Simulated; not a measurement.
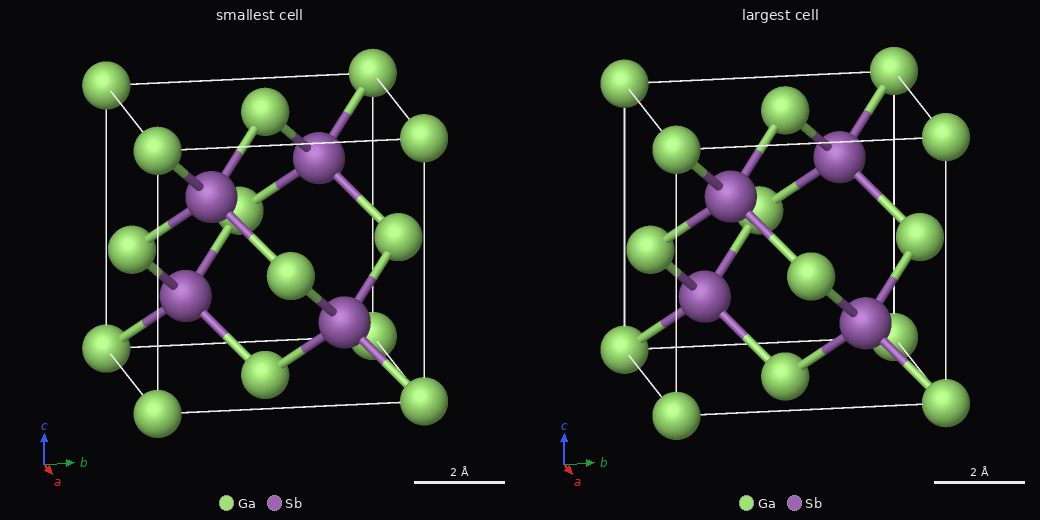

GaSb, zinc blende type, space group F-43m (No. 216), relaxed (cell and atoms, zero pressure) with four choices of dispersion term on top of PBEsol; the smallest and the largest of the relaxed conventional cells are drawn to one scale (sticks follow a distance rule). The start was a structure as deposited in the Crystallography Open Database.

Alike in all runs: unnamed code; functional PBEsol; potentials built-in PAW; cutoff 420 eV; k mesh 8 × 8 × 8 on the run's cell of 2 atoms; occupations fermi-dirac, width 0.05 eV; no spin polarisation; no spin-orbit coupling.

| level | volume (Å³/atom) | a (Å) | gap (eV) |
| --- | --- | --- | --- |
| none | ? | ? | ? |
| D3(BJ)-ATM | 27.65 | 6.048 | 0.23 |
| D4 | 27.84 | 6.062 | 0.18 |
| D3(BJ) | 27.56 | 6.041 | 0.25 |

Q: Fill in the row of none.

A: Volume 28.51 Å³/atom; a 6.110 Å; no gap. That is the largest volume of all.

Q: Order the levels by the relaxed volume, smallest first.

A: D3(BJ) (27.56 Å³/atom), D3(BJ)-ATM (27.65 Å³/atom), D4 (27.84 Å³/atom), none (28.51 Å³/atom). Rows within a few tenths of a per cent can't be told apart.

Gaps are the least found on the k-mesh, which can miss the band edges.

Caveat: semilocal functionals underestimate gaps, so a compound with a small gap can come out metallic; the plane-wave basis is chosen anew once the cell has moved, so the energies of steps on either side of that aren't comparable; spin-orbit coupling is left out, which shifts the gaps of compounds of heavy elements; gaps of a few tenths of an eV or less are fragile: at this level of theory the bands may already be inverted off the mesh, while measured gaps, where the compound is known, are often wider than semilocal functionals give.

Timing: 4 timed runs behind this (inputs of 2 atoms) took 8.5 to 16 s of wall time each, on one thread of Intel Xeon at 2.3 GHz. Of these: PBEsol cell relaxation, 8.5 s; PBEsol+D4 cell relaxation, 13 s; PBEsol+D3(BJ) cell relaxation, 16 s. Launch command: `dft run input.yaml --threads 1 --pin off --max-ram 3584MiB --backend cpu --events-out ev --progress --plain --runs-dir out`. This isn't a like-for-like benchmark. The hosts were shared with other jobs. The program was a development build.
